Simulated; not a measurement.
## Energy of TiAl along a strain of the cell

System: TiAl (Pmmm, 2 atoms in the cell).
Method: DFT PBEsol, scalar-relativistic, plane waves, PAW, no spin polarisation.

The 7 runs differ only in the geometry, by a strain of the cell at fixed fractional positions. Against run 4, the strain is εxx = −0.95 η and εyy = η. The structure derives from an entry of the Crystallography Open Database.

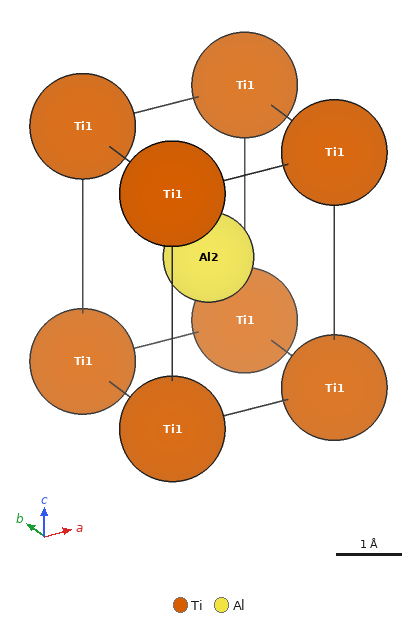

Figure 1. The structure of run 4 (spheres-only view of the cell of the calculation, seen at an oblique angle; atoms are numbered from 1 in the order of the input). An atom can appear more than once, as a periodic image.

### Input of run 4
```yaml
crystal:
  lattice:
    - [2.9082325, 0.0, 0.0]
    - [0.0, 2.7663675, 0.0]
    - [0.0, 0.0, 4.0591]
  atoms:
    - { symbol: Ti, position: [0.0, 0.0, 0.0] }
    - { symbol: Al, position: [0.5, 0.5, 0.5] }
basis:
  ecutwfc: 420
kpoints:
  mp_grid: { grid: [16, 16, 12] }
hamiltonian:
  xc: pbesol
scf:
  occupations: { method: gaussian, width: 0.15 }
output:
  forces: true
  stress: true
  eigenvalues: true
```

Command:
```bash
dft run input.yaml --threads 1 --pin off --max-ram 2560MiB --backend cpu --events-out ev --progress --plain --runs-dir out
```

Run 6 differs from it as follows:
```diff
-    - [2.9082325, 0.0, 0.0]
-    - [0.0, 2.7663675, 0.0]
+    - [2.695435, 0.0, 0.0]
+    - [0.0, 2.979165, 0.0]
```

### Results, with one run withheld

```tsv
run	strain parameter η (%)	free energy per atom, from the lowest run given (meV)	pressure (GPa)
1	−6.4103	99.43	−1.26
2	−5.1282	71.55	−1.99
3	−3.8462	48.53	−2.60
4	0.0000	6.02	−3.72
5	1.2821	0.00	−3.88
6	7.6923	?	?
7	12.8205	132.07	−0.43
```

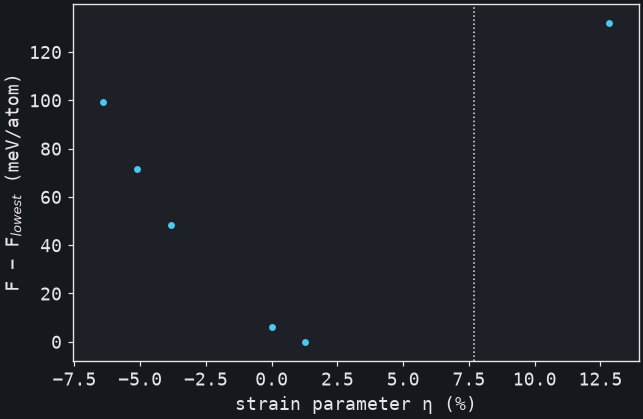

Figure 2. Free energy per atom of the runs given; the dotted line marks run 6.

Estimate the energy of run 6 from the others.

A cubic polynomial in the coordinate, fitted to the 6 runs given, misses them by at most 0.24 meV per atom. With x = η + 0.2137, it reads F = 7.1301 − 6.5931 x + 1.3064 x² − 0.0050029 x³ (meV per atom). At run 6 it gives 34.19 meV per atom, and the run itself gives 30.17. The fit has its minimum at η = 2.3474 %.

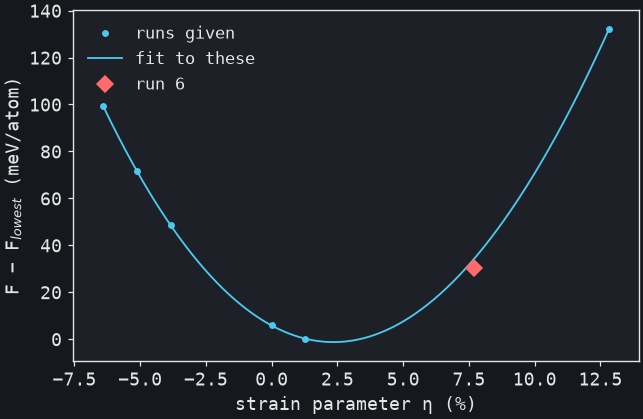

Figure 3. The fit and the withheld run.

### Output, shortened to warnings, some set-up lines, iterations and results (run 6)
```
Basis set: ecut = 420 eV, 637 PW (Γ), exchange–correlation on 40×40×60 points (8 copies of the dense FFT grid, shifted against one another)
Symmetry: 8 space group operations
k-points: 567 of 3072
Initial density: superposition of atomic densities (neutral atoms: chi_scale 0, normalization atom), corrected by the library's trained network
[...]
SCF iter   1: F=—  HF=-2999.199733 eV  |F-HF|=—  |Δ(HF+E_count)|=         —  Δρ=4.96e-3  dr2=5.29e-3  ethr=1.77e-3  ⟨swp⟩=5.0  Hψ=33921  notcnv=0
SCF iter   2: F=—  HF=-2999.198259 eV  |F-HF|=—  |Δ(HF+E_count)|=   1.47e-3  Δρ=2.28e-3  dr2=1.36e-3  ethr=3.52e-5  ⟨swp⟩=1.4  Hψ=12090  notcnv=0
SCF iter   3: F=—  HF=-2999.197912 eV  |F-HF|=—  |Δ(HF+E_count)|=   3.47e-4  Δρ=3.18e-4  dr2=2.13e-5  ethr=9.08e-6  ⟨swp⟩=2.8  Hψ=10703  notcnv=0
SCF iter   4: F=—  HF=-2999.197913 eV  |F-HF|=—  |Δ(HF+E_count)|=   7.03e-7  Δρ=9.47e-5  dr2=3.45e-6  ethr=1.42e-7  ⟨swp⟩=2.8  Hψ=11039  notcnv=0
SCF iter   5: F=-2999.197912 eV  HF=-2999.197912 eV  |F-HF|=2.53e-8  |Δ(HF+E_count)|=   6.96e-7  Δρ=1.92e-5  dr2=7.49e-8  ethr=2.30e-8  ⟨swp⟩=2.1  Hψ=8493  notcnv=0
SCF iter   6: F=-2999.197912 eV  HF=-2999.197912 eV  |F-HF|=5.73e-10  |Δ(HF+E_count)|=   3.67e-9  Δρ=3.24e-6  dr2=1.78e-9  ethr=4.99e-10  ⟨swp⟩=2.2  Hψ=24254  notcnv=0
SCF 1 converged in 6 iterations: F = -2999.197912 eV  dr2 = 1.78e-9
SCF converged after 6 iterations
Free energy (F): -2999.197912 eV
Harris-Foulkes:  -2999.197912 eV  (|F-HF|=5.73e-10)
Internal energy: -2999.178151 eV  (E = F + TS)
E sigma→0 (E₀):  -2999.188032 eV
Entropy (-TS):   -0.019761 eV (-9.880 meV/atom)
Fermi energy:    10.875184 eV
--- Per-component energies (eV) ---
  E_band       = -165.895601
  E_kinetic    = 296.259032
  E_local      = -1082.288734  (includes V_loc(G=0)·N_el)
  E_nonlocal   = 20.537843
  E_hartree    = 462.811831
  E_xc         = -136.497572
  E_vxc        = -151.174098  (∫ρ·V_xc dr)
  E_paw        = -1477.820067  (= ΣΔE_a)
  E_vpaw       = -174.853039  (= ΣTr[D̂ρ^β])
  E_aug_tail   = 0.000112  (compensation charges beyond the density's cutoff)
  E_ewald      = -1082.339120
  E_core_change = 0.158523  (= ΣΔE_core)
  E_smearing   = -0.019761  (= −TS)
  E_closure    = 0.000000  (closes the sum)
  Σ components = -2999.197912   (vs F -2999.197912, Δ=0.00e0)
--- Forces (eV/Å), atoms counted from 1 ---
  atom   1  Ti    -0.00000000     0.00000000     0.00000000
  atom   2  Al     0.00000000     0.00000000     0.00000000
  max |Σ_I F_I| component: 1.85e-32 eV/Å
--- Stress (GPa, compression-positive) ---
        3.629645       0.000000       0.000000
        0.000000      -9.348044       0.000000
        0.000000       0.000000      -3.552454
  P = ⅓ Tr σ = -3.0903 GPa (-30.903 kbar)
```

Time and hardware: 7 timed runs behind this (PBEsol single point; inputs of 2 atoms) needed 11 to 12 s of wall time each (median 12 s), on one thread of Intel Xeon Platinum 8259CL (Skylake/Cascade Lake). The hosts were shared, so the times are rough. The program was a development build.
